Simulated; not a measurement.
# SiSe$_{2}$: what the fields show

Input file:

```
crystal:
  lattice:
    - [4.0150138676, -4.6916003781, -0.6030545367]
    - [4.2611380336, 4.9038836744, -0.6030545367]
    - [-3.4429587669, -0.0883118924, 4.7260216539]
  atoms:
    - { symbol: Si, position: [0.9994892497, -0.0002426439, 0.7501256269] }
    - { symbol: Si, position: [0.0005107503, 1.0002426439, 0.2498743731] }
    - { symbol: Se, position: [0.65536247, 0.914440256, 0.2904867735] }
    - { symbol: Se, position: [0.0964797623, 0.334161888, 0.2210215613] }
    - { symbol: Se, position: [0.34463753, 0.085559744, 0.7095132265] }
    - { symbol: Se, position: [0.9035202377, 0.665838112, 0.7789784387] }
kpoints:
  mp_grid: { grid: [4, 4, 4] }
  band_path:
    path:
      - [0.0, 0.0, 0.0]
      - [0.5, 0.5, -0.5]
      - [0.7500998437, 0.2499001563, -0.5]
      - [0.2499001563, -0.2499001563, -0.5]
      - [0.0, 0.0, -0.5]
      - [0.5, -0.5, 0.0]
      - [0.5, 0.0, -0.5]
      - [0.0, -0.5, 0.0]
      - [0.328125, 0.25, 0.0]
    npoints: 1
hamiltonian:
  xc: hse06
scf:
  occupations: { method: fixed }
  n_extra_bands: 5
output:
  forces: true
  stress: true
  eigenvalues: true
  write_density: true
  write_potential: true
  elf: true
  volumetric_format: npy
```

Run with:

```sh
dft run input.yaml --threads 4 --pin off --max-ram 4608MiB --backend cpu --events-out ev --progress --plain --runs-dir out
```

Below, planes, directions and counts refer to the conventional cell (a = 5.85 Å, b = 5.98 Å, c = 6.20 Å, α = 63.25°, β = 63.38°, γ = 89.97°).

Space group P-1; a cell that goes back to a database of computed crystals (as listed there, or changed since), not necessarily the ambient phase; started from the database structure prototype, which need not be the ambient phase; changed on purpose from its base cell (shear xy strain +5.1%).

The calculation used DFT, HSE06, plane waves, PAW.

The density is the valence pseudo-density of a PAW calculation; it isn't the true density close to the nuclei.

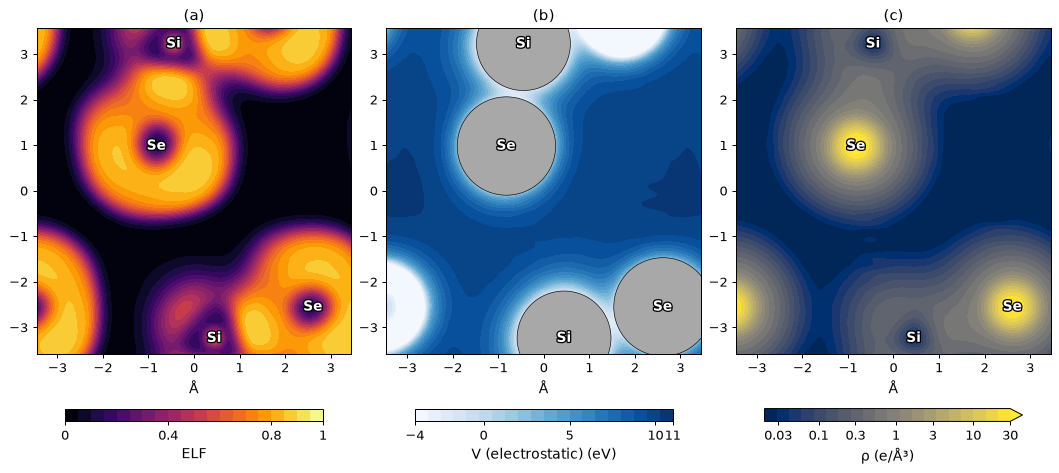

Figure 1. (a) ELF; (b) electrostatic potential energy of an electron; (c) valence electron density on the (11̄0) plane of the conventional cell. Grey discs cover the atomic cores in the potential map.

> Describe what can be read from this map.

The plane passes through Si and Se nuclei.
Si–Se (2.28 Å): ρ is about 0.72 e/Å³ halfway; the ELF peaks at about 0.90 between the atoms; a shared electron pair.
Between the atoms the lowest density in this plane is 0.005 e/Å³.
The ELF also peaks beside Se, away from the bonds: lone-pair regions.
Outside the cores the potential energy rises away from the atoms and is highest about 2.5 Å from the nearest atoms; its zero is arbitrary.

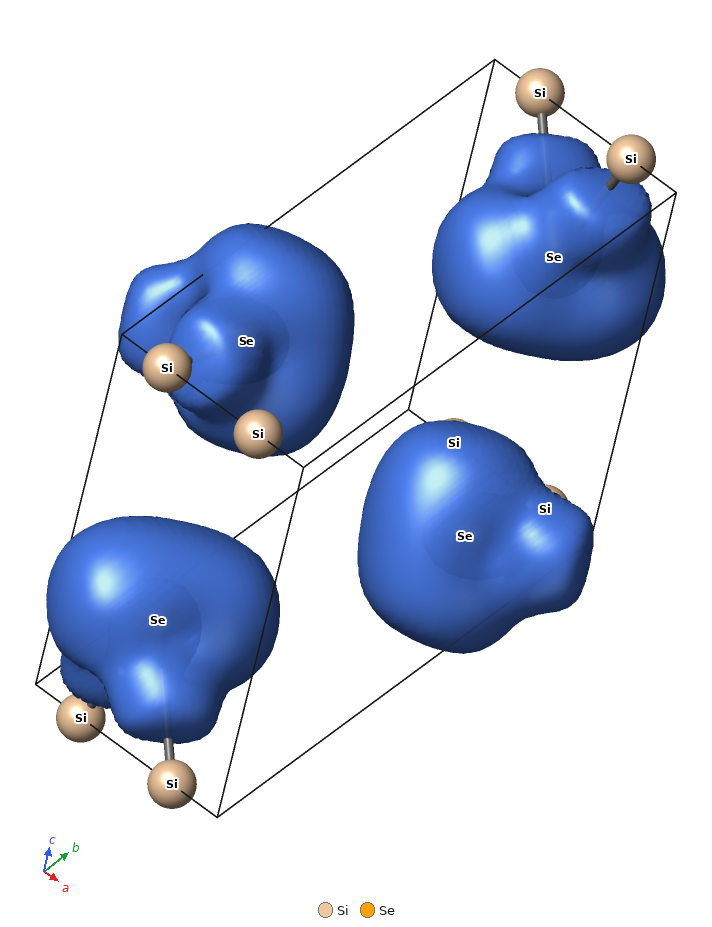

Figure 2. Isosurface of the ELF at 0.7 (blue), seen slightly off an axis. Core shells and regions of very low density are left out. Sticks mark near contacts.

> What do the ELF domains correspond to?

At this value the surface marks out four regions on Se in which the atom's valence shell and bonds are merged, counted in one cell of 6 atoms. Regions shared between cells count once.

> Does the calculation give a band gap?

It is gapped, with a Kohn–Sham gap of 2.6 eV at the computed k-points (the band edges may lie off the mesh, which would make the gap smaller).

The HSE06 single point behind this (6 atoms in its input) took 2.9 min of wall time on 4 threads of Intel Xeon 6975P-C (Granite Rapids), with a peak memory of 4 GiB. The host was shared, so the time is rough. The program was a development build.
